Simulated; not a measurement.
C8O: geometry relaxation (part 3 of 3)

C8O (slab, 9 atoms in the cell); DFT PBE+D3(BJ), scalar-relativistic, plane waves, PAW, no spin polarisation; cutoff 420 eV, 12×12×1 k-mesh, Gaussian smearing of 0.1 eV. The structure derives from a Materials Project entry. The input holds or restrains some coordinates. It belongs to a series of runs on one base structure; here: O put at a hollow C-C site.

Geometry of the input (Å; fractional positions):
```
2.4655  0.0000  0.0000
-1.2328  2.1341  0.0000
0.0000  0.0000  29.1985
C  0.0833  0.1666  0.2911
C  0.4167  0.8334  0.2911
C  0.5833  0.1666  0.4075
C  0.9167  0.8334  0.4075
C  0.0833  0.1666  0.5240
C  0.4167  0.8334  0.5240
C  0.5833  0.1666  0.6404
C  0.9167  0.8334  0.6404
O  0.2500  0.5000  0.6075
```

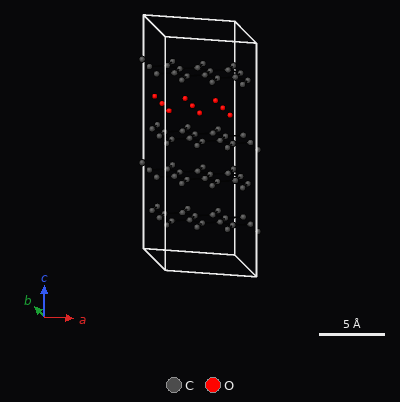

The geometry at step 9 of the log (ball-and-stick view of the 3 × 3 repeat of the cell, with the vacuum cut short, seen slightly off an axis).

### Log, continued
```
SCF iter   1: F=—  HF=-2570.772339 eV  |F-HF|=—  |Δ(HF+E_count)|=         —  Δρ=5.99e-3  dr2=4.04e-2  ethr=1.27e-3  p=-0.031 e·Å  D=-3.65e-2 V/Å  ΔV_dip=1.06 eV  dr2_dipole=2.89e-3  V_vac-E_F(+/−)=5.39/4.33 eV  ⟨swp⟩=3.3  Hψ=2909  notcnv=0  defer=98
efield: sawtooth ramp at fractional position 0.9458 (handed on by an earlier solve), width 0.0400; the density the first Hamiltonian is built on has a dipole p = -0.031 e·Å; the dipole correction subtracts the counter field D = -3.65e-2 V/Å, which shifts the + side's vacuum level by +1.06 eV against the − side's; the planar-averaged density in the ramp window peaks in size at 3.0e-6 e/Å³
preconditioner: auto → LDOS  [metal: Δε(μ)=0.047 eV  Ē_g=14.155 eV  σ=0.100 eV  W_gap=0.25  n_scr=20 (ndim 8)  ℏωp=18.5 eV  f_vac=0.456  D(μ)=3.84/eV (n_scr^D=18)  β→1.0]
SCF iter   2: F=—  HF=-2570.766201 eV  |F-HF|=—  |Δ(HF+E_count)|=   6.14e-3  Δρ=2.47e-3  dr2=1.53e-2  ethr=1.06e-4  p=-0.029 e·Å  D=-3.39e-2 V/Å  ΔV_dip=0.99 eV  dr2_dipole=6.89e-4  V_vac-E_F(+/−)=5.31/4.32 eV  ⟨swp⟩=2.2  Hψ=2448  notcnv=0  defer=110
SCF iter   3: F=—  HF=-2570.762325 eV  |F-HF|=—  |Δ(HF+E_count)|=   3.88e-3  Δρ=2.84e-4  dr2=8.59e-5  ethr=4.04e-5  p=-0.031 e·Å  D=-3.60e-2 V/Å  ΔV_dip=1.05 eV  dr2_dipole=5.41e-8  V_vac-E_F(+/−)=5.38/4.33 eV  ⟨swp⟩=2.0  Hψ=1752  notcnv=0  defer=110
SCF iter   4: F=—  HF=-2570.762331 eV  |F-HF|=—  |Δ(HF+E_count)|=   5.49e-6  Δρ=1.01e-4  dr2=3.31e-5  ethr=2.26e-7  p=-0.031 e·Å  D=-3.64e-2 V/Å  ΔV_dip=1.06 eV  dr2_dipole=9.42e-7  V_vac-E_F(+/−)=5.39/4.33 eV  ⟨swp⟩=2.0  Hψ=1882  notcnv=0  defer=110
SCF iter   5: F=—  HF=-2570.762326 eV  |F-HF|=—  |Δ(HF+E_count)|=   5.21e-6  Δρ=3.60e-5  dr2=3.04e-6  ethr=8.70e-8  p=-0.031 e·Å  D=-3.64e-2 V/Å  ΔV_dip=1.06 eV  dr2_dipole=1.91e-8  V_vac-E_F(+/−)=5.39/4.33 eV  ⟨swp⟩=2.0  Hψ=1398  notcnv=0  defer=110
SCF iter   6: F=—  HF=-2570.762327 eV  |F-HF|=—  |Δ(HF+E_count)|=   1.10e-6  Δρ=1.36e-5  dr2=7.31e-7  ethr=8.01e-9  p=-0.031 e·Å  D=-3.64e-2 V/Å  ΔV_dip=1.06 eV  dr2_dipole=1.15e-7  V_vac-E_F(+/−)=5.39/4.33 eV  ⟨swp⟩=2.0  Hψ=1545  notcnv=0  defer=110
iter 7 did not close the SCF: its close was put off until two iterations running show no level that it waits for move by more than its bar (scf_convergence_deferred on its scf_iter line)
SCF iter   7: F=-2570.762327 eV  HF=-2570.762327 eV  |F-HF|=1.07e-7  |Δ(HF+E_count)|=   9.97e-8  Δρ=3.87e-6  dr2=7.42e-8  ethr=2.63e-10  p=-0.031 e·Å  D=-3.65e-2 V/Å  ΔV_dip=1.07 eV  dr2_dipole=9.60e-9  V_vac-E_F(+/−)=5.39/4.33 eV  ⟨swp⟩=15.8  Hψ=9802  notcnv=0
iter 8 did not close the SCF: its close was put off until two iterations running show no level that it waits for move by more than its bar (scf_convergence_deferred on its scf_iter line)
SCF iter   8: F=-2570.762327 eV  HF=-2570.762327 eV  |F-HF|=5.09e-8  |Δ(HF+E_count)|=   1.08e-7  Δρ=1.71e-6  dr2=1.16e-8  ethr=1.95e-10  p=-0.031 e·Å  D=-3.65e-2 V/Å  ΔV_dip=1.07 eV  dr2_dipole=5.80e-9  V_vac-E_F(+/−)=5.39/4.33 eV  ⟨swp⟩=9.4  Hψ=7879  notcnv=0
SCF iter   9: F=-2570.762327 eV  HF=-2570.762327 eV  |F-HF|=6.62e-10  |Δ(HF+E_count)|=   6.46e-8  Δρ=6.57e-7  dr2=1.01e-9  ethr=3.06e-11  p=-0.031 e·Å  D=-3.65e-2 V/Å  ΔV_dip=1.07 eV  dr2_dipole=3.41e-13  V_vac-E_F(+/−)=5.39/4.33 eV  ⟨swp⟩=9.1  Hψ=7412  notcnv=0
SCF 17 converged in 9 iterations: F = -2570.762327 eV  dr2 = 1.01e-9
relax step  17: F+E_penalty+E_count = -2570.76232688 eV  Δ(F+E_penalty+E_count) = -1.046e-4 eV  max|allowed force component| = 3.262e-3 eV/Å  Δτ_max = 0.0372 Å  (9 SCF iters, accepted)
WARN: The output density's exchange-correlation potential varies sharply where the density is thin. Do not read a vacuum level from v_tot or v_xc, or from such a field of the output density. On a cell that repeats whose density bears no net charge and no dipole along the vacuum's axis use v_es (v_loc + v_h of the components); under efield.dipole_correction with no amplitude use v_es + v_field, which holds any external_charges[].barrier, or the levels of the report's work_function block, which leave it out; under a non-zero efield.amplitude the vacuum is tilted and has no level; on a cell that repeats and bears such a dipole with no correction it is tilted too, and efield.dipole_correction with no amplitude gives each side of its ramp a level where efield: is served; in a cell that repeats whose density bears a net charge (total_charge, or a fill off its count) it is curved and has none; of a slab under crystal.periodic whose density bears no net charge use v_es, which has a level on each side, short of where the two are joined; of another it falls or rises all the way out and has none; of a slab beside external_charges read slab_vacuum_level instead, which it has where they leave it neutral. The grid or the basis barely resolves most such structure, and the values can differ between equally converged runs; as a rule a tighter scf.convergence.dr2_threshold does not remove it. Where the density itself ripples (under the LDA too) a higher basis.ecutwfc lessens it. The files hold the spikes' plane waves up to the density's cutoff. Files: v_tot_of_output_density and the like, and their columns of v_z.tsv (output.write_potential); v_xc_of_output_density and the like, and their columns of v_comp_z.tsv (output.write_potential_components). Measured: with its Gaussian average of σ = 0.25 Å subtracted twice, the exchange-correlation potential is over 0.1 eV at 40 of the grid points where the equally averaged density (valence and model cores) is under 1e-3 e/Å³, and 0.147 eV at the most among them, at an averaged density of 1.7e-7 e/Å³. The input density's (outcome.potential() and, of a run that writes arrays, v_tot and v_xc) is over 0.1 eV, so measured, at 30 points of its own thin density, 0.210 eV at the most. See output.write_potential in the manual, Limitations
SCF converged after 9 iterations
Free energy (F): -2570.762327 eV
Harris-Foulkes:  -2570.762327 eV  (|F-HF|=6.62e-10)
Internal energy: -2570.743182 eV  (E = F + TS)
E sigma→0 (E₀):  -2570.752755 eV
Entropy (-TS):   -0.019145 eV (-2.127 meV/atom)
Fermi energy:    0.701806 eV
Dipole field:    D = -0.036483 V/Å  (p = -0.030976 e·Å, saw-weighted, corrected)
Work function:   Φ+ = 5.3914 eV   Φ− = 4.3261 eV
Levels:          The Fermi level and band energies are counted from a zero that moves with the ramp; work functions are not
--- Per-component energies (eV) ---
  E_band       = -285.161623
  E_kinetic    = 889.721372
  E_local      = -28216.745588  (includes V_loc(G=0)·N_el)
  E_nonlocal   = 267.248909
  E_hartree    = 13711.922869
  E_xc         = -453.556987
  E_vxc        = -563.835082  (∫ρ·V_xc dr)
  E_paw        = -950.252183  (= ΣΔE_a)
  E_vpaw       = -87.040513  (= ΣTr[D̂ρ^β])
  E_aug_tail   = 0.002167  (compensation charges beyond the density's cutoff)
  E_efield     = 0.000565  (sawtooth field / dipole correction)
  E_vefield    = 1.641402  (∫n·V_field dr)
  E_ewald      = 12182.079433
  E_disp       = -1.163739  (pairwise vdW)
  E_smearing   = -0.019145  (= −TS)
  E_closure    = 0.000000  (closes the sum)
  Σ components = -2570.762327   (vs F -2570.762327, Δ=0.00e0)
--- Forces (eV/Å), atoms counted from 1 ---
  atom   1  C      0.00000000    -0.01350329     0.00107406
  atom   2  C      0.00000000     0.01350329     0.00107406
  atom   3  C      0.00000000    -0.04783075    -0.00090125
  atom   4  C      0.00000000     0.04783075    -0.00090125
  atom   5  C      0.00000000    -0.00326166    -0.00139259
  atom   6  C      0.00000000     0.00326166    -0.00139259
  atom   7  C      0.00000000     0.00202130     0.00065317
  atom   8  C      0.00000000    -0.00202130     0.00065317
  atom   9  O      0.00000000     0.00000000     0.00112845
  max |Σ_I F_I| component: 4.76e-6 eV/Å
--- Band table (eV; the first three rows and the last of 43) ---
  k-point 0: bands = ["-18.8004", "-18.6393", "-18.0039", "-17.6261", "-16.3856", "-7.3171", "-6.5248", "-5.7990", "-5.5800", "-2.2792", "-2.2719", "-2.1843", "-2.1801", "-1.5586", "-1.5294", "-1.1853", "-1.1692", "-0.8845", "1.9567", "1.9569", "4.3336", "5.3962", "5.6077", "6.2517", "6.9570", "8.0784", "8.8191", "9.0977"]
  k-point 1: bands = ["-18.6357", "-18.4757", "-17.8407", "-17.4627", "-16.2861", "-7.1181", "-6.3301", "-5.6071", "-5.3870", "-2.9241", "-2.8314", "-2.6191", "-2.5240", "-2.1779", "-1.8959", "-1.8326", "-1.5086", "-0.7971", "1.6213", "1.8938", "4.5553", "5.6214", "5.8303", "6.4567", "7.1773", "8.2894", "8.9971", "9.1927"]
  k-point 2: bands = ["-18.1435", "-17.9865", "-17.3536", "-16.9745", "-16.0016", "-6.5255", "-5.7513", "-5.0377", "-4.8139", "-4.5651", "-4.4694", "-3.8128", "-3.4629", "-3.4150", "-3.3194", "-2.6869", "-2.3036", "-0.5480", "0.7508", "1.7244", "5.2196", "6.2958", "6.4959", "7.0694", "7.8354", "8.8870", "9.1201", "9.2125"]
  k-point 42: bands = ["-14.6948", "-14.5037", "-14.3701", "-13.6882", "-13.3420", "-9.7813", "-9.6661", "-9.0199", "-8.6440", "-8.2083", "-8.1045", "-7.4385", "-7.0848", "-2.2952", "-1.8615", "-1.6784", "-1.1702", "-0.6738", "-0.0512", "0.7027", "3.3292", "3.8463", "4.5310", "4.8107", "10.1657", "11.0560", "11.3493", "11.6638"]
--- Relaxed structure (17 steps of the walk, 17 accepted, 0 SCFs on fresh bases) ---
  F+E_penalty+E_count = -2570.76232688 eV   max|allowed force component| = 3.262e-3 eV/Å
  atoms:
    - { symbol: C, position: [0.08331017934999999, 0.16662035869999997, 0.29111067469999996] }
    - { symbol: C, position: [0.41668982064999993, 0.8333796412999999, 0.29111067469999996] }
    - { symbol: C, position: [0.58331017935, 0.16662035869999997, 0.40753895739999996] }
    - { symbol: C, position: [0.9166898206499999, 0.8333796412999999, 0.40753895739999996] }
    - { symbol: C, position: [0.083218175403356, 0.166436350806712, 0.5249389311919145] }
    - { symbol: C, position: [0.416781824596644, 0.833563649193288, 0.5249389311919145] }
    - { symbol: C, position: [0.5834116347586333, 0.16682326951726678, 0.7179806853340966] }
    - { symbol: C, position: [0.9165883652413667, 0.8331767304827332, 0.7179806853340966] }
    - { symbol: O, position: [0.24999999999999997, 0.49999999999999994, 0.6176339708005637] }
```

### Trajectory as extended XYZ (Å, eV, eV/Å), 11 of the 17 frames kept, from step=1 to step=17
```
9
Lattice="2.4655 0.0000 0.0000 -1.2328 2.1341 0.0000 0.0000 0.0000 29.1985" Properties=species:S:1:pos:R:3:forces:R:3 step=1 energy=-2565.73728
C     0.0000    0.3556    8.5000    0.0000   0.0138   0.0010
C     0.0000    1.7786    8.5000    0.0000  -0.0138   0.0010
C     1.2328    0.3556   11.8995    0.0000  -0.0420  -0.0025
C     1.2328    1.7786   11.8995    0.0000   0.0420  -0.0025
C     0.0000    0.3556   15.2990    0.0000  -0.2085  -0.5883
C     0.0000    1.7786   15.2990    0.0000   0.2085  -0.5883
C     1.2328    0.3556   18.6985    0.0000  -0.0171   6.9647
C     1.2328    1.7786   18.6985    0.0000   0.0171   6.9647
O     0.0000    1.0671   17.7385    0.0000   0.0000 -12.7496
9
Lattice="2.4655 0.0000 0.0000 -1.2328 2.1341 0.0000 0.0000 0.0000 29.1985" Properties=species:S:1:pos:R:3:forces:R:3 step=3 energy=-2569.18320
C     0.0000    0.3556    8.5000    0.0000   0.0203  -0.0002
C     0.0000    1.7786    8.5000    0.0000  -0.0203  -0.0002
C     1.2328    0.3556   11.8995    0.0000  -0.0484  -0.0353
C     1.2328    1.7786   11.8995    0.0000   0.0484  -0.0353
C     0.0000    0.3543   15.1324    0.0000  -0.0186  -0.2638
C     0.0000    1.7799   15.1324    0.0000   0.0186  -0.2638
C     1.2328    0.3553   19.0863    0.0000   0.1148   0.6996
C     1.2328    1.7788   19.0863    0.0000  -0.1148   0.6996
O     0.0000    1.0671   17.5668    0.0000   0.0000  -0.8032
9
Lattice="2.4655 0.0000 0.0000 -1.2328 2.1341 0.0000 0.0000 0.0000 29.1985" Properties=species:S:1:pos:R:3:forces:R:3 step=4 energy=-2569.45088
C     0.0000    0.3556    8.5000    0.0000   0.0165   0.0014
C     0.0000    1.7786    8.5000    0.0000  -0.0165   0.0014
C     1.2328    0.3556   11.8995    0.0000  -0.0479  -0.1223
C     1.2328    1.7786   11.8995    0.0000   0.0479  -0.1223
C     0.0000    0.3546   14.9324    0.0000   0.1020   0.0051
C     0.0000    1.7795   14.9324    0.0000  -0.1020   0.0051
C     1.2328    0.3569   19.2278    0.0000  -0.1442   0.9470
C     1.2328    1.7773   19.2278    0.0000   0.1442   0.9470
O     0.0000    1.0671   17.5879    0.0000   0.0000  -1.6618
9
Lattice="2.4655 0.0000 0.0000 -1.2328 2.1341 0.0000 0.0000 0.0000 29.1985" Properties=species:S:1:pos:R:3:forces:R:3 step=6 energy=-2570.41608
C     0.0000    0.3556    8.5000    0.0000   0.0505   0.0027
C     0.0000    1.7786    8.5000    0.0000  -0.0505   0.0027
C     1.2328    0.3556   11.8995    0.0000  -0.0305  -0.1476
C     1.2328    1.7786   11.8995    0.0000   0.0305  -0.1476
C     0.0000    0.3545   14.8962    0.0000   0.1038   0.0352
C     0.0000    1.7797   14.8962    0.0000  -0.1038   0.0352
C     1.2328    0.3578   19.6134    0.0000  -0.2865   0.5529
C     1.2328    1.7764   19.6134    0.0000   0.2865   0.5529
O     0.0000    1.0671   17.4014    0.0000   0.0000  -0.8800
9
Lattice="2.4655 0.0000 0.0000 -1.2328 2.1341 0.0000 0.0000 0.0000 29.1985" Properties=species:S:1:pos:R:3:forces:R:3 step=7 energy=-2570.60632
C     0.0000    0.3556    8.5000    0.0000   0.0500   0.0007
C     0.0000    1.7786    8.5000    0.0000  -0.0500   0.0007
C     1.2328    0.3556   11.8995    0.0000  -0.0118  -0.1341
C     1.2328    1.7786   11.8995    0.0000   0.0118  -0.1341
C     0.0000    0.3541   14.9337    0.0000   0.0549  -0.0072
C     0.0000    1.7800   14.9337    0.0000  -0.0549  -0.0072
C     1.2328    0.3574   19.8117    0.0000  -0.1588   0.2155
C     1.2328    1.7768   19.8117    0.0000   0.1588   0.2155
O     0.0000    1.0671   17.3097    0.0000   0.0000  -0.1502
9
Lattice="2.4655 0.0000 0.0000 -1.2328 2.1341 0.0000 0.0000 0.0000 29.1985" Properties=species:S:1:pos:R:3:forces:R:3 step=9 energy=-2570.69695
C     0.0000    0.3556    8.5000    0.0000   0.0373   0.0017
C     0.0000    1.7786    8.5000    0.0000  -0.0373   0.0017
C     1.2328    0.3556   11.8995    0.0000  -0.0244  -0.0904
C     1.2328    1.7786   11.8995    0.0000   0.0244  -0.0904
C     0.0000    0.3544   15.0203    0.0000   0.0162  -0.0138
C     0.0000    1.7797   15.0203    0.0000  -0.0162  -0.0138
C     1.2328    0.3562   20.1552    0.0000  -0.0271   0.0846
C     1.2328    1.7779   20.1552    0.0000   0.0271   0.0846
O     0.0000    1.0671   17.4512    0.0000   0.0000   0.0357
9
Lattice="2.4655 0.0000 0.0000 -1.2328 2.1341 0.0000 0.0000 0.0000 29.1985" Properties=species:S:1:pos:R:3:forces:R:3 step=11 energy=-2570.74580
C     0.0000    0.3556    8.5000    0.0000   0.0132   0.0015
C     0.0000    1.7786    8.5000    0.0000  -0.0132   0.0015
C     1.2328    0.3556   11.8995    0.0000  -0.0419  -0.0539
C     1.2328    1.7786   11.8995    0.0000   0.0419  -0.0539
C     0.0000    0.3553   15.1040    0.0000  -0.0061   0.0207
C     0.0000    1.7788   15.1040    0.0000   0.0061   0.0207
C     1.2328    0.3548   20.5394    0.0000   0.1182   0.0325
C     1.2328    1.7794   20.5394    0.0000  -0.1182   0.0325
O     0.0000    1.0671   17.7205    0.0000   0.0000  -0.0019
9
Lattice="2.4655 0.0000 0.0000 -1.2328 2.1341 0.0000 0.0000 0.0000 29.1985" Properties=species:S:1:pos:R:3:forces:R:3 step=12 energy=-2570.75699
C     0.0000    0.3556    8.5000    0.0000   0.0002   0.0013
C     0.0000    1.7786    8.5000    0.0000  -0.0002   0.0013
C     1.2328    0.3556   11.8995    0.0000  -0.0462  -0.0310
C     1.2328    1.7786   11.8995    0.0000   0.0462  -0.0310
C     0.0000    0.3557   15.1785    0.0000  -0.0358   0.0180
C     0.0000    1.7785   15.1785    0.0000   0.0358   0.0180
C     1.2328    0.3545   20.7327    0.0000   0.1411   0.0138
C     1.2328    1.7796   20.7327    0.0000  -0.1411   0.0138
O     0.0000    1.0671   17.8548    0.0000   0.0000  -0.0042
9
Lattice="2.4655 0.0000 0.0000 -1.2328 2.1341 0.0000 0.0000 0.0000 29.1985" Properties=species:S:1:pos:R:3:forces:R:3 step=14 energy=-2570.76204
C     0.0000    0.3556    8.5000    0.0000  -0.0106   0.0010
C     0.0000    1.7786    8.5000    0.0000   0.0106   0.0010
C     1.2328    0.3556   11.8995    0.0000  -0.0477  -0.0074
C     1.2328    1.7786   11.8995    0.0000   0.0477  -0.0074
C     0.0000    0.3553   15.2872    0.0000  -0.0100   0.0029
C     0.0000    1.7789   15.2872    0.0000   0.0100   0.0029
C     1.2328    0.3559   20.9115    0.0000   0.0175   0.0019
C     1.2328    1.7783   20.9115    0.0000  -0.0175   0.0019
O     0.0000    1.0671   17.9865    0.0000   0.0000   0.0032
9
Lattice="2.4655 0.0000 0.0000 -1.2328 2.1341 0.0000 0.0000 0.0000 29.1985" Properties=species:S:1:pos:R:3:forces:R:3 step=15 energy=-2570.76192
C     0.0000    0.3556    8.5000    0.0000  -0.0151   0.0010
C     0.0000    1.7786    8.5000    0.0000   0.0151   0.0010
C     1.2328    0.3556   11.8995    0.0000  -0.0489  -0.0012
C     1.2328    1.7786   11.8995    0.0000   0.0489  -0.0012
C     0.0000    0.3552   15.3230    0.0000   0.0036   0.0062
C     0.0000    1.7789   15.3230    0.0000  -0.0036   0.0062
C     1.2328    0.3561   20.9610    0.0000  -0.0001   0.0073
C     1.2328    1.7781   20.9610    0.0000   0.0001   0.0073
O     0.0000    1.0671   18.0631    0.0000   0.0000  -0.0265
9
Lattice="2.4655 0.0000 0.0000 -1.2328 2.1341 0.0000 0.0000 0.0000 29.1985" Properties=species:S:1:pos:R:3:forces:R:3 step=17 energy=-2570.76233
C     0.0000    0.3556    8.5000    0.0000  -0.0135   0.0011
C     0.0000    1.7786    8.5000    0.0000   0.0135   0.0011
C     1.2328    0.3556   11.8995    0.0000  -0.0478  -0.0009
C     1.2328    1.7786   11.8995    0.0000   0.0478  -0.0009
C     0.0000    0.3552   15.3274    0.0000  -0.0033  -0.0014
C     0.0000    1.7789   15.3274    0.0000   0.0033  -0.0014
C     1.2328    0.3560   20.9640    0.0000   0.0020   0.0007
C     1.2328    1.7781   20.9640    0.0000  -0.0020   0.0007
O     0.0000    1.0671   18.0340    0.0000   0.0000   0.0011
```

### Key numbers

| quantity | value |
| --- | --- |
| outcome | converged under the restraints of the input |
| electrons treated | 38 |
| free energy | −2570.7623 eV |
| work function, top face | 5.39 eV |
| work function, bottom face | 4.33 eV |
| Fermi energy | 0.702 eV |
| gap on the k-point mesh | none (metallic) |
| final volume | 153.64 Å³ |
| work function (upper face) | 5.39 eV |
| largest force (length of the vector) at the end, held atoms and coordinates included | 0.048 eV/Å |
| hardware | 2 threads of Intel Xeon @ 2.50GHz (Skylake/Cascade Lake), 32 GiB of memory available, shared host |
| wall time | 3.3 min (CPU time 6.5 min) |
| peak memory | 0.58 GiB |

Warnings of the run: the exchange-correlation potential is rough where the density is thin.
